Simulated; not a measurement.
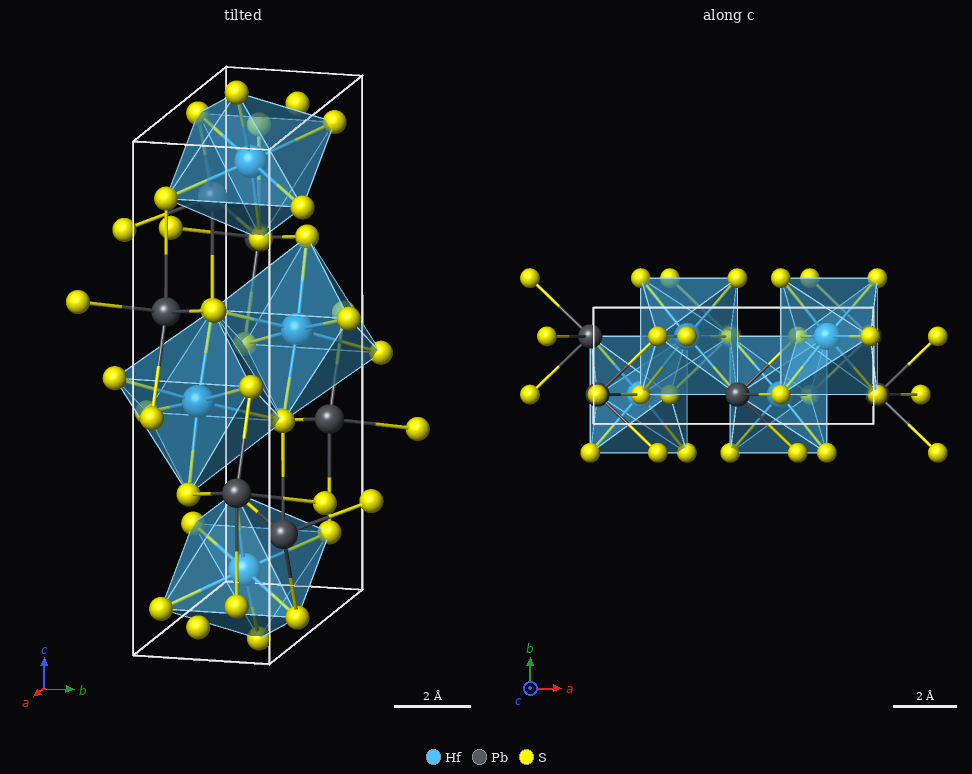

An orthographic polyhedral view of the structure, slightly off an axis and along the c axis. The edges of the conventional unit cell are marked. Some neighbours outside the box are added.

The bonds drawn are Hf–S up to 3.20 Å, Pb–S up to 3.26 Å (cut-off distances).

The composition is HfPbS$_{3}$.

**Which atoms are bonded to Pb?**

Each Pb has four S at about 2.8 to 3.1 Å. Not all metal-metal contacts are counted.

**Describe the environment of the Hf atoms.**

Each Hf has six S in a distorted octahedral arrangement at about 2.5 to 2.6 Å. Not all metal-metal contacts are counted.

**Describe the bonded network.**

The bonds build a three-dimensional framework.

It goes back to a structure as deposited in the Crystallography Open Database. The atoms were relaxed in a fixed cell with the program, DFT, PBE, plane-wave PAW, scalar-relativistic.

Timing: the run behind this (20 atoms in its input) took 6.5 min on one thread of Intel Xeon Platinum 8259CL (Skylake/Cascade Lake), with a peak memory of 1.6 GiB. The host was shared with other jobs. The program was a development build.
